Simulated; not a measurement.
Consider MoS₂.

Input

```
crystal:
  lattice:
    - [3.1837189491, 0.0159185947, 0.0]
    - [-1.5780735671, 2.749222191, 0.0]
    - [0.0, 0.0, 34.47923848]
  atoms:
    - { symbol: Mo, position: [0.3333333333, 0.6666666667, 0.09355563] }
    - { symbol: Mo, position: [0.3333333333, 0.6666666667, 0.72090303] }
    - { symbol: Mo, position: [0.6666666667, 0.3333333333, 0.27909697] }
    - { symbol: Mo, position: [0.6666666667, 0.3333333333, 0.90644437] }
    - { symbol: S, position: [0.6666666667, 0.3333333333, 0.0485463] }
    - { symbol: S, position: [0.6666666667, 0.3333333333, 0.67591175] }
    - { symbol: S, position: [0.3333333333, 0.6666666667, 0.23408966] }
    - { symbol: S, position: [0.3333333333, 0.6666666667, 0.86143131] }
    - { symbol: S, position: [0.6666666667, 0.3333333333, 0.13856869] }
    - { symbol: S, position: [0.6666666667, 0.3333333333, 0.76591034] }
    - { symbol: S, position: [0.3333333333, 0.6666666667, 0.32408825] }
    - { symbol: S, position: [0.3333333333, 0.6666666667, 0.9514537] }
hamiltonian:
  xc: pbe
  pseudopotentials: { kind: paw }
kpoints:
  mp_grid: { grid: [7, 7, 1] }
scf:
  occupations: { method: fermi_dirac, width: 0.05 }
output:
  forces: true
  stress: true
  eigenvalues: true
  write_density: true
  write_potential: true
  elf: true
  volumetric_format: npy
relax:
  f_tol: 0.01
  max_steps: 40
```

Launched as:

```sh
dft run input.yaml --threads 4 --pin off --max-ram 11264MiB --backend cpu --events-out ev --progress --plain --runs-dir out
```

Below, planes, directions and counts refer to the standardised cell (a = 5.49 Å, b = 3.20 Å, c = 34.48 Å, α = 90.00°, β = 90.00°, γ = 89.71°).

The fields are those of the run's last geometry, not of the input's.

Space group P-1; a cell that goes back to a database of computed crystals (as listed there, or changed since), not necessarily the ambient phase.

Theory: Kohn-Sham DFT of a periodic cell, PBE, built-in PAW.

Q: Predict the valence pseudo-density and electron localisation function between the atoms.

A: Mo–S (2.41 Å): the density is about 0.6 e/Å³ at the midpoint; the ELF peaks at about 0.85 in the valence shell of S, 0.8 Å from its nucleus, and is about 0.45 at the midpoint.

Q: Does the calculation make it a metal, or give it a gap?

A: It is gapped, with a Kohn–Sham gap of 1.7 eV on the k-point mesh, an upper bound to the gap of this method.

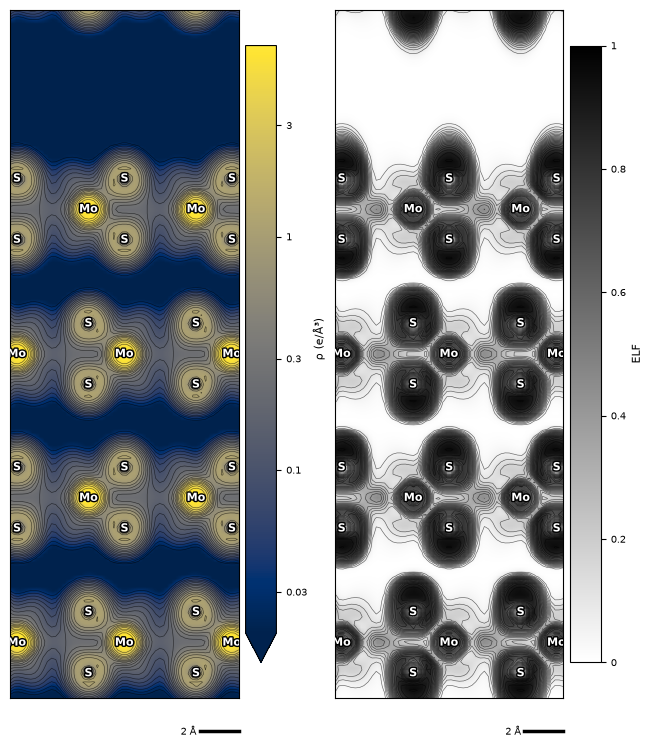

Computed valence pseudo-density and electron localisation function on the (010) plane of the standardised cell, in this order. 

Core electrons are frozen (PAW), and the valence fields are smoothed inside the atomic spheres.

Timing: a run of the PBE relaxation behind this (12 atoms in its input) took 81 s of wall time on 4 threads of Arm Neoverse V2, with a peak memory of 1 GiB. The host was shared, and the program was a development build.
